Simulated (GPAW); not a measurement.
# TaW (Cmmm) in GPAW: further runs

The runs below take TaW through relaxation of cell and atoms, with PBEsol+D3(BJ), PBEsol+D3(BJ)+ATM, PBEsol+D4.

All numbers are computed with GPAW 26.7.0; they aren't measurements. Logs are shortened: lines on timing, memory, paths and dates and some standing lists are left out, and cuts for length are marked. The log counts tension as positive stress, the text compression.

### 1 Starting point

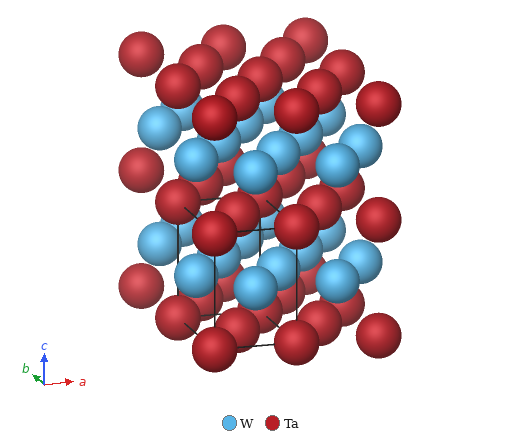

The structure, seen slightly off an axis (tungsten blue, tantalum red).

The cell comes from a database or a generator and needn't be the stable form of this composition.

### 2 Relaxation of cell and atoms, PBEsol+D3(BJ)

run.py reads:

```python
from ase import Atoms
from ase.calculators.mixing import SumCalculator
from ase.filters import FrechetCellFilter
from ase.io import write
from ase.optimize import BFGS
from dftd3.ase import DFTD3
from gpaw import GPAW, PW, setup_paths

setup_paths.insert(0, '.')

atoms = Atoms(['W', 'Ta'],
              cell=[[1.61412879, -2.3070255, 0.0],
                    [1.61412879, 2.3070255, 0.0],
                    [0.0, 0.0, 4.52139841]],
              scaled_positions=[[0.5, 0.5, 0.5],
                                [0.0, 0.0, 0.0]],
              pbc=True)

calc = GPAW(mode=PW(600),
            xc='PBEsol',
            kpts={'size': (7, 7, 5), 'gamma': True},
            occupations={'name': 'fermi-dirac', 'width': 0.05},
            nbands=26,
            convergence={'density': 1e-05, 'forces': 0.0001},
            maxiter=150,
            txt='gpaw.txt')
atoms.calc = SumCalculator([calc, DFTD3(method='pbesol', damping='d3bj')])
opt = BFGS(FrechetCellFilter(atoms), trajectory='relax.traj', logfile='-')
done = opt.run(fmax=0.02, steps=60)
calc.write('gs.gpw')
write('result.traj', atoms)
print('Converged:', done)
print('Cell:', atoms.cell.cellpar().round(4))
print('Volume:', round(atoms.get_volume(), 4))
print(atoms.get_scaled_positions().round(5))
```

Potentials or basis: PAW data sets generated in the run's folder for this functional, pw.

Launch:

```
$ gpaw-setup -f PBEsol Ta W
$ OMP_NUM_THREADS=1 python run.py
```

gpaw.txt:

```text
__  _  _
 | _ |_)|_||  |
 |__||  | ||/\| - 26.7.0

Input parameters:
  mode=PW(ecut=600.0),
  convergence={'density': 1e-05, 'forces': 0.0001},
  kpts=MonkhorstPack(size=(7, 7, 5), gamma=True),
  maxiter=150,
  nbands=26,
  occupations=Occupations(name='fermi-dirac', width=0.05),
  xc=XC(name='PBEsol')

Diagonalizing LCAO Hamiltonian
Converting LCAO to pw mode

           W

       Ta

Atoms  # Å, Bohr magnetons
|   | symbol |        x |        y |        z |    initial magnetic moments |
|---|--------|----------|----------|----------|-----------------------------|
| 0 |      W | 1.614129 | 0.000000 | 2.260699 | ( 0.0000,  0.0000,  0.0000) |
| 1 |     Ta | 0.000000 | 0.000000 | 0.000000 | ( 0.0000,  0.0000,  0.0000) |

Unit cell  # Å
| periodic |        x |         y |        z |  lengths |     angles |
|----------|----------|-----------|----------|----------|------------|
|      yes | 1.614129 | -2.307025 | 0.000000 | 2.815631 |  90.000000 |
|      yes | 1.614129 |  2.307025 | 0.000000 | 2.815631 |  90.000000 |
|      yes | 0.000000 |  0.000000 | 4.521398 | 4.521398 | 110.042268 |

Number of symmetries: 8
Symmetry operations  # r_c * U_cc + t_c -> r_c
|   | kind |            matrix            |
|---|------|------------------------------|
| 0 |  E   |  1, 0, 0,  0, 1, 0,  0, 0, 1 |
| 1 |  σ   |  1, 0, 0,  0, 1, 0,  0, 0,-1 |
| 2 |  σ   |  0, 1, 0,  1, 0, 0,  0, 0, 1 |
| 3 |  C2  |  0, 1, 0,  1, 0, 0,  0, 0,-1 |
| 4 |  σ   |  0,-1, 0, -1, 0, 0,  0, 0, 1 |
| 5 |  C2  |  0,-1, 0, -1, 0, 0,  0, 0,-1 |
| 6 |  C2  | -1, 0, 0,  0,-1, 0,  0, 0, 1 |
| 7 |  i   | -1, 0, 0,  0,-1, 0,  0, 0,-1 |
[... 192 lines left out ...]
No gap
No difference between direct/indirect transitions

Stress tensor  # eV/Ang^3
|        x |        y |        z |
|----------|----------|----------|
| 0.032704 | 0.000000 | 0.000000 |
| 0.000000 | 0.031968 | 0.000000 |
| 0.000000 | 0.000000 | 0.023749 |

Forces  # eV/Ang
|        x |       y |       z |
|----------|---------|---------|
| -0.00000 | 0.00000 | 0.00000 |  # W    0
|  0.00000 | 0.00000 | 0.00000 |  # Ta   1

Interpolating wave functions to new cell

           W

       Ta

Atoms  # Å, Bohr magnetons
|   | symbol |         x |         y |        z |    initial magnetic moments |
|---|--------|-----------|-----------|----------|-----------------------------|
| 0 |      W |  1.599324 |  0.000000 | 2.242376 | ( 0.0000,  0.0000,  0.0000) |
| 1 |     Ta | -0.000000 | -0.000000 | 0.000000 | ( 0.0000,  0.0000,  0.0000) |

Unit cell  # Å
| periodic |         x |         y |         z |  lengths |     angles |
|----------|-----------|-----------|-----------|----------|------------|
|      yes |  1.599324 | -2.286069 | -0.000000 | 2.789973 |  90.000000 |
|      yes |  1.599324 |  2.286069 | -0.000000 | 2.789973 |  90.000000 |
|      yes | -0.000000 | -0.000000 |  4.484752 | 4.484752 | 110.047072 |

Number of symmetries: 8
Symmetry operations  # r_c * U_cc + t_c -> r_c
|   | kind |            matrix            |
|---|------|------------------------------|
| 0 |  E   |  1, 0, 0,  0, 1, 0,  0, 0, 1 |
| 1 |  σ   |  1, 0, 0,  0, 1, 0,  0, 0,-1 |
| 2 |  σ   |  0, 1, 0,  1, 0, 0,  0, 0, 1 |
| 3 |  C2  |  0, 1, 0,  1, 0, 0,  0, 0,-1 |
| 4 |  σ   |  0,-1, 0, -1, 0, 0,  0, 0, 1 |
| 5 |  C2  |  0,-1, 0, -1, 0, 0,  0, 0,-1 |
| 6 |  C2  | -1, 0, 0,  0,-1, 0,  0, 0, 1 |
| 7 |  i   | -1, 0, 0,  0,-1, 0,  0, 0,-1 |
[... 191 lines left out ...]
No gap
No difference between direct/indirect transitions

Stress tensor  # eV/Ang^3
|         x |         y |         z |
|-----------|-----------|-----------|
| -0.010180 |  0.000000 |  0.000000 |
|  0.000000 | -0.010155 |  0.000000 |
|  0.000000 |  0.000000 | -0.020215 |

Forces  # eV/Ang
|       x |       y |       z |
|---------|---------|---------|
| 0.00000 | 0.00000 | 0.00000 |  # W    0
| 0.00000 | 0.00000 | 0.00000 |  # Ta   1

Interpolating wave functions to new cell

           W

       Ta

Atoms  # Å, Bohr magnetons
|   | symbol |         x |        y |        z |    initial magnetic moments |
|---|--------|-----------|----------|----------|-----------------------------|
| 0 |      W |  1.587267 | 0.000000 | 2.230132 | ( 0.0000,  0.0000,  0.0000) |
| 1 |     Ta | -0.000000 | 0.000000 | 0.000000 | ( 0.0000,  0.0000,  0.0000) |

Unit cell  # Å
| periodic |         x |         y |        z |  lengths |     angles |
|----------|-----------|-----------|----------|----------|------------|
|      yes |  1.587267 | -2.268829 | 0.000000 | 2.768935 |  90.000000 |
|      yes |  1.587267 |  2.268829 | 0.000000 | 2.768935 |  90.000000 |
|      yes | -0.000000 |  0.000000 | 4.460264 | 4.460264 | 110.046930 |

Number of symmetries: 8
Symmetry operations  # r_c * U_cc + t_c -> r_c
|   | kind |            matrix            |
|---|------|------------------------------|
| 0 |  E   |  1, 0, 0,  0, 1, 0,  0, 0, 1 |
| 1 |  σ   |  1, 0, 0,  0, 1, 0,  0, 0,-1 |
| 2 |  σ   |  0, 1, 0,  1, 0, 0,  0, 0, 1 |
| 3 |  C2  |  0, 1, 0,  1, 0, 0,  0, 0,-1 |
| 4 |  σ   |  0,-1, 0, -1, 0, 0,  0, 0, 1 |
| 5 |  C2  |  0,-1, 0, -1, 0, 0,  0, 0,-1 |
| 6 |  C2  | -1, 0, 0,  0,-1, 0,  0, 0, 1 |
| 7 |  i   | -1, 0, 0,  0,-1, 0,  0, 0,-1 |
[... 191 lines left out ...]
No gap
No difference between direct/indirect transitions

Stress tensor  # eV/Ang^3
|         x |         y |         z |
|-----------|-----------|-----------|
| -0.046997 |  0.000000 |  0.000000 |
|  0.000000 | -0.045990 |  0.000000 |
|  0.000000 |  0.000000 | -0.056699 |

Forces  # eV/Ang
|       x |       y |       z |
|---------|---------|---------|
| 0.00000 | 0.00000 | 0.00000 |  # W    0
| 0.00000 | 0.00000 | 0.00000 |  # Ta   1

Interpolating wave functions to new cell

           W

       Ta

Atoms  # Å, Bohr magnetons
|   | symbol |         x |        y |        z |    initial magnetic moments |
|---|--------|-----------|----------|----------|-----------------------------|
| 0 |      W |  1.587041 | 0.000000 | 2.232216 | ( 0.0000,  0.0000,  0.0000) |
| 1 |     Ta | -0.000000 | 0.000000 | 0.000000 | ( 0.0000,  0.0000,  0.0000) |

Unit cell  # Å
| periodic |         x |         y |        z |  lengths |     angles |
|----------|-----------|-----------|----------|----------|------------|
|      yes |  1.587041 | -2.268254 | 0.000000 | 2.768334 |  90.000000 |
|      yes |  1.587041 |  2.268254 | 0.000000 | 2.768334 |  90.000000 |
|      yes | -0.000000 | -0.000000 | 4.464431 | 4.464431 | 110.040972 |

Number of symmetries: 8
Symmetry operations  # r_c * U_cc + t_c -> r_c
|   | kind |            matrix            |
|---|------|------------------------------|
| 0 |  E   |  1, 0, 0,  0, 1, 0,  0, 0, 1 |
| 1 |  σ   |  1, 0, 0,  0, 1, 0,  0, 0,-1 |
| 2 |  σ   |  0, 1, 0,  1, 0, 0,  0, 0, 1 |
| 3 |  C2  |  0, 1, 0,  1, 0, 0,  0, 0,-1 |
| 4 |  σ   |  0,-1, 0, -1, 0, 0,  0, 0, 1 |
| 5 |  C2  |  0,-1, 0, -1, 0, 0,  0, 0,-1 |
| 6 |  C2  | -1, 0, 0,  0,-1, 0,  0, 0, 1 |
| 7 |  i   | -1, 0, 0,  0,-1, 0,  0, 0,-1 |
[... 189 lines left out ...]
No gap
No difference between direct/indirect transitions

Stress tensor  # eV/Ang^3
|         x |         y |         z |
|-----------|-----------|-----------|
| -0.046275 |  0.000000 |  0.000000 |
|  0.000000 | -0.045417 |  0.000000 |
|  0.000000 |  0.000000 | -0.054774 |

Forces  # eV/Ang
|        x |       y |       z |
|----------|---------|---------|
| -0.00000 | 0.00000 | 0.00000 |  # W    0
|  0.00000 | 0.00000 | 0.00000 |  # Ta   1

Interpolating wave functions to new cell

           W

       Ta

Atoms  # Å, Bohr magnetons
|   | symbol |         x |        y |         z |    initial magnetic moments |
|---|--------|-----------|----------|-----------|-----------------------------|
| 0 |      W |  1.584010 | 0.000000 |  2.243891 | ( 0.0000,  0.0000,  0.0000) |
| 1 |     Ta | -0.000000 | 0.000000 | -0.000000 | ( 0.0000,  0.0000,  0.0000) |

Unit cell  # Å
| periodic |         x |         y |         z |  lengths |     angles |
|----------|-----------|-----------|-----------|----------|------------|
|      yes |  1.584010 | -2.262332 | -0.000000 | 2.761745 |  90.000000 |
|      yes |  1.584010 |  2.262332 | -0.000000 | 2.761745 |  90.000000 |
|      yes | -0.000000 |  0.000000 |  4.487782 | 4.487782 | 110.003111 |

Number of symmetries: 8
Symmetry operations  # r_c * U_cc + t_c -> r_c
|   | kind |            matrix            |
|---|------|------------------------------|
| 0 |  E   |  1, 0, 0,  0, 1, 0,  0, 0, 1 |
| 1 |  σ   |  1, 0, 0,  0, 1, 0,  0, 0,-1 |
| 2 |  σ   |  0, 1, 0,  1, 0, 0,  0, 0, 1 |
| 3 |  C2  |  0, 1, 0,  1, 0, 0,  0, 0,-1 |
| 4 |  σ   |  0,-1, 0, -1, 0, 0,  0, 0, 1 |
| 5 |  C2  |  0,-1, 0, -1, 0, 0,  0, 0,-1 |
| 6 |  C2  | -1, 0, 0,  0,-1, 0,  0, 0, 1 |
| 7 |  i   | -1, 0, 0,  0,-1, 0,  0, 0,-1 |
[... 190 lines left out ...]
No gap
No difference between direct/indirect transitions

Stress tensor  # eV/Ang^3
|         x |         y |         z |
|-----------|-----------|-----------|
| -0.047168 | -0.000000 |  0.000000 |
| -0.000000 | -0.046157 |  0.000000 |
|  0.000000 |  0.000000 | -0.047846 |

Forces  # eV/Ang
|        x |       y |       z |
|----------|---------|---------|
| -0.00000 | 0.00000 | 0.00000 |  # W    0
|  0.00000 | 0.00000 | 0.00000 |  # Ta   1

Interpolating wave functions to new cell

           W

       Ta

Atoms  # Å, Bohr magnetons
|   | symbol |        x |        y |         z |    initial magnetic moments |
|---|--------|----------|----------|-----------|-----------------------------|
| 0 |      W | 1.583270 | 0.000000 |  2.245355 | ( 0.0000,  0.0000,  0.0000) |
| 1 |     Ta | 0.000000 | 0.000000 | -0.000000 | ( 0.0000,  0.0000,  0.0000) |

Unit cell  # Å
| periodic |         x |         y |         z |  lengths |     angles |
|----------|-----------|-----------|-----------|----------|------------|
|      yes |  1.583270 | -2.260752 | -0.000000 | 2.760026 |  90.000000 |
|      yes |  1.583270 |  2.260752 | -0.000000 | 2.760026 |  90.000000 |
|      yes | -0.000000 |  0.000000 |  4.490710 | 4.490710 | 109.990671 |

Number of symmetries: 8
Symmetry operations  # r_c * U_cc + t_c -> r_c
|   | kind |            matrix            |
|---|------|------------------------------|
| 0 |  E   |  1, 0, 0,  0, 1, 0,  0, 0, 1 |
| 1 |  σ   |  1, 0, 0,  0, 1, 0,  0, 0,-1 |
| 2 |  σ   |  0, 1, 0,  1, 0, 0,  0, 0, 1 |
| 3 |  C2  |  0, 1, 0,  1, 0, 0,  0, 0,-1 |
| 4 |  σ   |  0,-1, 0, -1, 0, 0,  0, 0, 1 |
| 5 |  C2  |  0,-1, 0, -1, 0, 0,  0, 0,-1 |
| 6 |  C2  | -1, 0, 0,  0,-1, 0,  0, 0, 1 |
| 7 |  i   | -1, 0, 0,  0,-1, 0,  0, 0,-1 |
[... 190 lines left out ...]
No gap
No difference between direct/indirect transitions

Stress tensor  # eV/Ang^3
|         x |         y |         z |
|-----------|-----------|-----------|
| -0.048474 |  0.000000 |  0.000000 |
|  0.000000 | -0.047363 |  0.000000 |
|  0.000000 |  0.000000 | -0.047924 |

Forces  # eV/Ang
|        x |        y |       z |
|----------|----------|---------|
|  0.00000 | -0.00000 | 0.00000 |  # W    0
| -0.00000 |  0.00000 | 0.00000 |  # Ta   1

# Writing to gs.gpw (mode='')
```

It took 64 s on 1 thread of Intel Xeon 6975P-C (Granite Rapids), shared host; peak memory 0.24 GiB.

What came out:

```
Free energy                            : -24.7115 eV
Relaxed volume                         : 16.07 Å³/atom
Relaxed cell                           : a = 2.760 Å, b = 2.760 Å, c = 4.491 Å, α = 90.00°, β = 90.00°, γ = 109.99°
Space group after relaxing (to 0.05 Å) : Cmmm (No. 65)
Energy gained by relaxing              : 29.6 meV/atom
Ionic steps                            : 6
Pressure after relaxing                : 0.0 GPa
Band gap on the k mesh                 : none (metal or under the smearing width)
Dispersion energy per atom             : -0.773 eV
```

The path:
```tsv
step	energy change (eV)	largest force (eV/Å)	pressure (GPa)	volume (Å³)
1	0.0000	0.0000	-11.76	33.67
2	-0.0470	0.0000	-5.26	32.79
3	-0.0579	0.0000	0.26	32.12
4	-0.0582	0.0000	0.09	32.14
5	-0.0591	0.0000	-0.18	32.16
6	-0.0591	0.0000	-0.05	32.15
```

Final structure:
```
W Ta
1.0
     1.58327   -2.26075    0.00000
     1.58327    2.26075    0.00000
     0.00000    0.00000    4.49071
W Ta
1 1
Direct
  0.50000 0.50000 0.50000
  0.00000 0.00000 0.00000
```

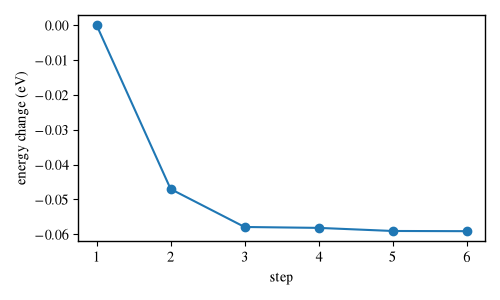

Energy along the run.

Caveat: later steps reuse the first step's grids; pairwise dispersion overbinds metals, which lowers pressure and volume. The run has no spin-orbit coupling, so splittings on Ta, W are missing.

### 3 Relaxation of cell and atoms, PBEsol+D3(BJ)+ATM

run.py: that of step 2 with these lines changed.

```diff
@@ -26,3 +26,3 @@
             txt='gpaw.txt')
-atoms.calc = SumCalculator([calc, DFTD3(method='pbesol', damping='d3bj')])
+atoms.calc = SumCalculator([calc, DFTD3(damping='d3bj', params_tweaks=dict(method='pbesol', atm=True))])
 opt = BFGS(FrechetCellFilter(atoms), trajectory='relax.traj', logfile='-')
```

Potentials or basis: PAW data sets generated in the run's folder for this functional, pw.

Launch:

```
$ gpaw-setup -f PBEsol Ta W
$ OMP_NUM_THREADS=1 python run.py
```

Run time: 58 s. Hardware: 1 thread of Intel Xeon 6975P-C (Granite Rapids), shared host; peak memory 0.26 GiB.

Results (log left out):

```yaml
Free_energy: -24.5560 eV
Relaxed_volume: 16.17 Å³/atom
Relaxed_cell: a = 2.767 Å, b = 2.767 Å, c = 4.496 Å, α = 90.00°, β = 90.00°, γ = 110.02°
Space_group_after_relaxing_to_0.05_Å: Cmmm (No. 65)
Energy_gained_by_relaxing: 23.1 meV/atom
Ionic_steps: 5
Pressure_after_relaxing: -0.1 GPa
Band_gap_on_the_k_mesh: none (metal or under the smearing width)
Dispersion_energy_per_atom: -0.691 eV
```

Stress tensor (GPa, compression positive):
```
-0.03  0.00  0.00
 0.00 -0.17  0.00
 0.00  0.00  0.00
```

Step by step:
```csv
step,energy change (eV),largest force (eV/Å),pressure (GPa),volume (Å³)
1,0.0000,0.0000,-10.42,33.67
2,-0.0367,0.0000,-4.59,32.89
3,-0.0451,0.0000,0.21,32.31
4,-0.0453,0.0000,0.10,32.32
5,-0.0461,0.0000,-0.07,32.33
```

Final structure:
```cif
data_structure
_symmetry_space_group_name_H-M 'P 1'
_symmetry_Int_Tables_number 1
_cell_length_a 2.7665
_cell_length_b 2.7665
_cell_length_c 4.4958
_cell_angle_alpha 90.000
_cell_angle_beta 90.000
_cell_angle_gamma 110.019
_cell_volume 32.33
loop_
_atom_site_label
_atom_site_type_symbol
_atom_site_fract_x
_atom_site_fract_y
_atom_site_fract_z
_atom_site_occupancy
W1 W 0.50000 0.50000 0.50000 1
Ta1 Ta 0.00000 0.00000 0.00000 1
```

Levels at points of the mesh, in eV from the Fermi level:
| k point | band 12 | band 13 | band 14 | band 15 | band 16 | band 17 |
| --- | --- | --- | --- | --- | --- | --- |
| (0.00, 0.00, 0.00) | 0.00 | 0.01 | 0.30 | 1.78 | 2.87 | 3.18 |

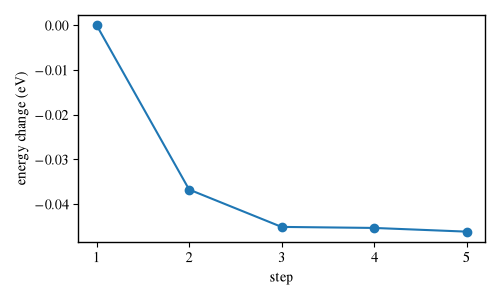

Energy along the run.

Caveat: later steps reuse the first step's grids; pairwise dispersion overbinds metals, which lowers pressure and volume. Spin-orbit coupling is left out, which matters for the levels of Ta, W.

### 4 Relaxation of cell and atoms, PBEsol+D4

run.py: that of step 3 with these lines changed.

```diff
@@ -5,3 +5,3 @@
 from ase.optimize import BFGS
-from dftd3.ase import DFTD3
+from dftd4.ase import DFTD4
 from gpaw import GPAW, PW, setup_paths
@@ -26,3 +26,3 @@
             txt='gpaw.txt')
-atoms.calc = SumCalculator([calc, DFTD3(damping='d3bj', params_tweaks=dict(method='pbesol', atm=True))])
+atoms.calc = SumCalculator([calc, DFTD4(method='pbesol')])
 opt = BFGS(FrechetCellFilter(atoms), trajectory='relax.traj', logfile='-')
```

Launch:

```
$ gpaw-setup -f PBEsol Ta W
$ OMP_NUM_THREADS=1 python run.py
```

Run time: 57 s. Hardware: 1 thread of Intel Xeon 6975P-C (Granite Rapids), shared host; peak memory 0.23 GiB.

It converged, with:

```yaml
Free_energy: -23.7746 eV
Relaxed_volume: 16.36 Å³/atom
Relaxed_cell: a = 2.778 Å, b = 2.778 Å, c = 4.512 Å, α = 90.00°, β = 90.00°, γ = 110.05°
Space_group_after_relaxing_to_0.05_Å: Cmmm (No. 65)
Energy_gained_by_relaxing: 11.4 meV/atom
Ionic_steps: 5
Pressure_after_relaxing: 0.0 GPa
Band_gap_on_the_k_mesh: none (metal or under the smearing width)
Dispersion_energy_per_atom: -0.295 eV
```

Stress tensor (GPa, compression positive):
```
 0.03  0.00  0.00
 0.00 -0.05  0.00
 0.00  0.00  0.04
```

The path:
| step | energy change (eV) | largest force (eV/Å) | pressure (GPa) | volume (Å³) |
| --- | --- | --- | --- | --- |
| 1 | 0.0000 | 0.0000 | -7.27 | 33.67 |
| 2 | -0.0179 | 0.0000 | -3.17 | 33.13 |
| 3 | -0.0220 | 0.0000 | 0.14 | 32.71 |
| 4 | -0.0222 | 0.0000 | 0.12 | 32.71 |
| 5 | -0.0229 | 0.0000 | 0.01 | 32.72 |

Final structure:
```
CELL_PARAMETERS angstrom
1.59264 -2.27670 0.00000
1.59264 2.27670 0.00000
0.00000 0.00000 4.51191
ATOMIC_POSITIONS crystal
W 0.50000 0.50000 0.50000
Ta 0.00000 0.00000 0.00000
```

Levels at points of the mesh, in eV from the Fermi level:
| k point | band 11 | band 12 | band 13 | band 14 | band 15 | band 16 | band 17 | band 18 |
| --- | --- | --- | --- | --- | --- | --- | --- | --- |
| (0.00, 0.00, 0.00) | -2.31 | 0.00 | 0.02 | 0.31 | 1.73 | 2.83 | 3.14 | 4.07 |

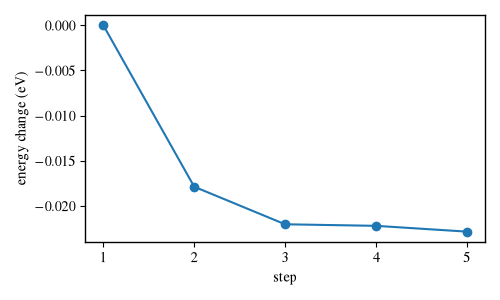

Energy along the run.

Caveat: later steps reuse the first step's grids; pairwise dispersion overbinds metals, which lowers pressure and volume. The run has no spin-orbit coupling, so splittings on Ta, W are missing.

### 5 Overview

```csv
level,gap on the mesh (eV),pressure (GPa),relaxed volume (Å³/atom)
PBEsol+D3(BJ),none,0.0,16.07
PBEsol+D3(BJ)+ATM,none,-0.1,16.17
PBEsol+D4,none,0.0,16.36
```

Alike in all rows: task relaxation of cell and atoms; potentials or basis PAW data sets generated in the run's folder for this functional, pw; no spin polarisation; cell relaxed; k mesh 7 × 7 × 5; cutoff (eV) 600; smearing fermi-dirac 0.05 eV.

Caveats: later steps reuse the first step's grids; pairwise dispersion overbinds metals, which lowers pressure and volume.

Total energies depend on the potentials used, so only differences within one code and one set of settings carry meaning.
